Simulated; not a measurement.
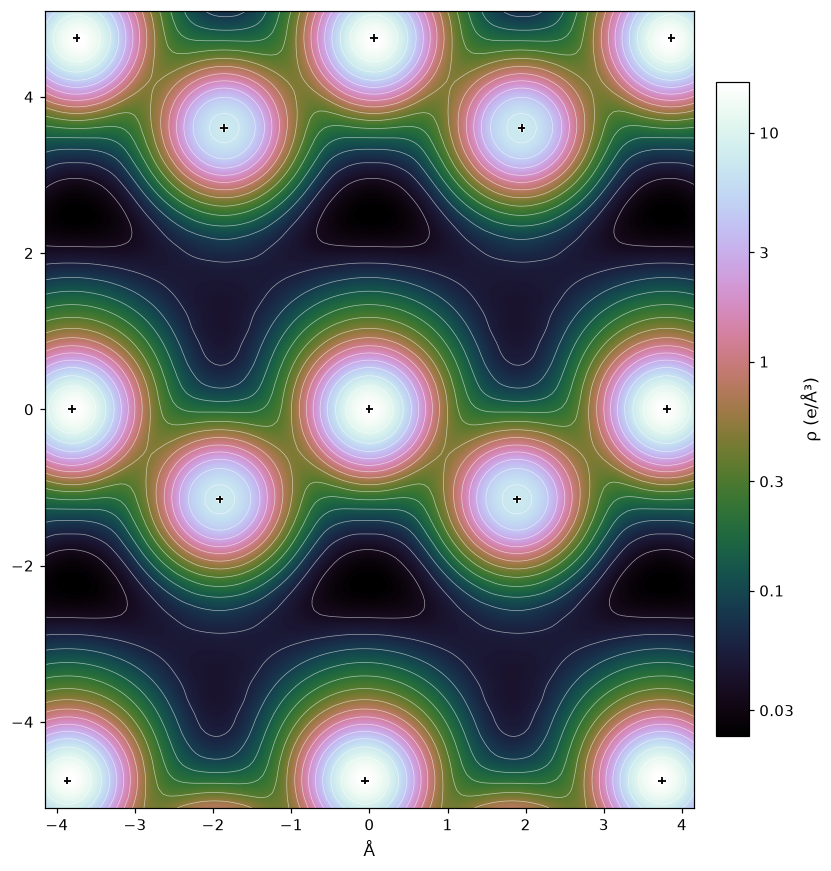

The valence pseudo-density on a plane through atoms (crosses mark nuclei in the plane).

Computed with DFT PBEsol, scalar-relativistic, plane waves, PAW.

Candidates:
A. SnO, a = 3.81 Å, b = 3.81 Å, c = 9.50 Å, α = 89.29°, β = 90.71°, γ = 90.00°. Space group C2/m; a structure from a database of computed crystals, not necessarily the ambient phase; changed on purpose from its base cell (strain +0.0175 x Voigt [0, 0, 0, 1, 0, 0], atoms carried along).
B. Al$_{3}$Ru$_{2}$, a = 3.07 Å, b = 6.15 Å, c = 7.45 Å, α = 101.90°, β = 101.90°, γ = 90.00°. Space group I4/mmm; a cell that goes back to a database of computed crystals (as listed there, or changed since), not necessarily the ambient phase; computed without spin polarisation.

Which system is this?

Candidate A: SnO on the (100) plane of the calculation cell, which holds Sn and O. Sn–O (2.21 Å): the density is about 0.49 e/Å³ at the midpoint.

Timing: of two timed runs behind this (PBEsol single point; inputs of 8 to 10 atoms), the shorter took 65 s of wall time and the longer 2.4 min, on 2 threads of Arm Neoverse V2 or Intel Xeon at 2.5 GHz (Skylake/Cascade Lake). The hosts were shared, so the times are rough. The program was a development build.
